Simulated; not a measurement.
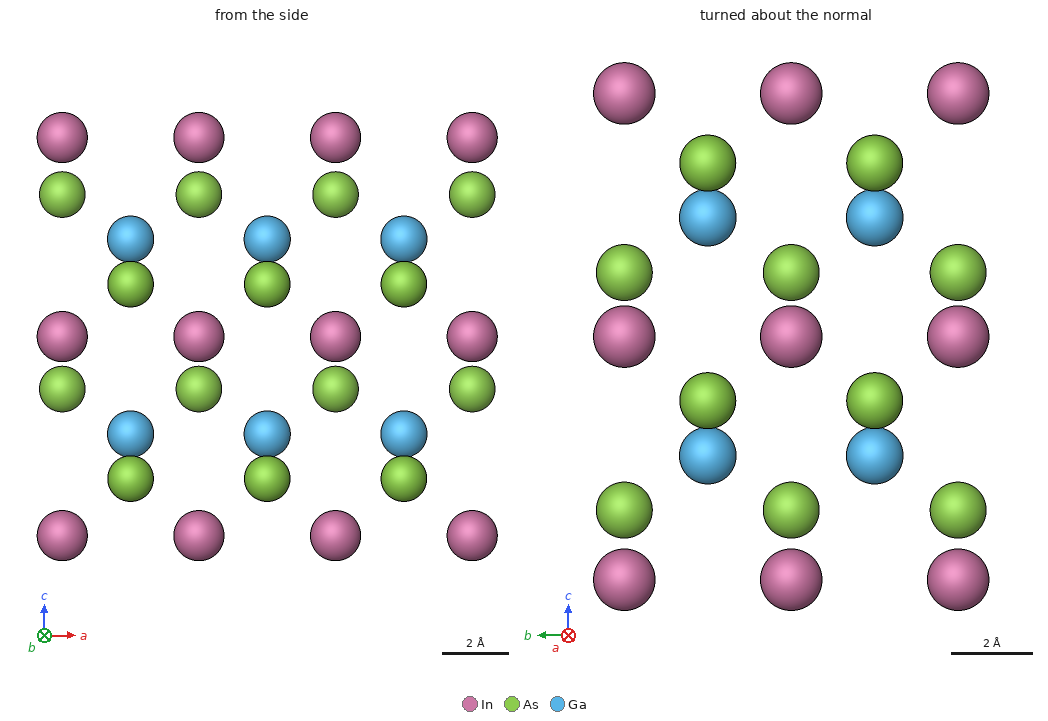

A spheres-only picture of a periodic slab, seen from the side and turned about the normal. The surface normal points up in side views; the vacuum is left out. 3×2 cells are drawn in the plane, with atoms at the edges repeated.

The cell holds 3 In, 2 Ga, 4 As. The slab was cut from bulk InGaAs2 (P-4m2).

Which elements lie outermost on each side?

Answer. The top face ends in In, the bottom face in In. The two faces are alike.

Estimate the thickness.

Answer. About 12 Å from the lowest to the highest atom.

Go down through the slab and list the planes.

Answer. Nine planes: In / As / Ga / As / In / As / Ga / As / In.

What facet is shown?

Answer. (0 0 1).

It goes back to a structure listed in the Materials Project, from which, or from its relaxed cell, a slab was cut. The atoms were relaxed in a fixed cell with the program, DFT PBEsol, scalar-relativistic, plane waves, PAW.

Timing: the PBEsol relaxation behind this (9 atoms in its input) needed 3.4 min of wall time on one thread of Intel Xeon 6975P-C (Granite Rapids), with a peak memory of 1.1 GiB. The host was shared, and the program was a development build.
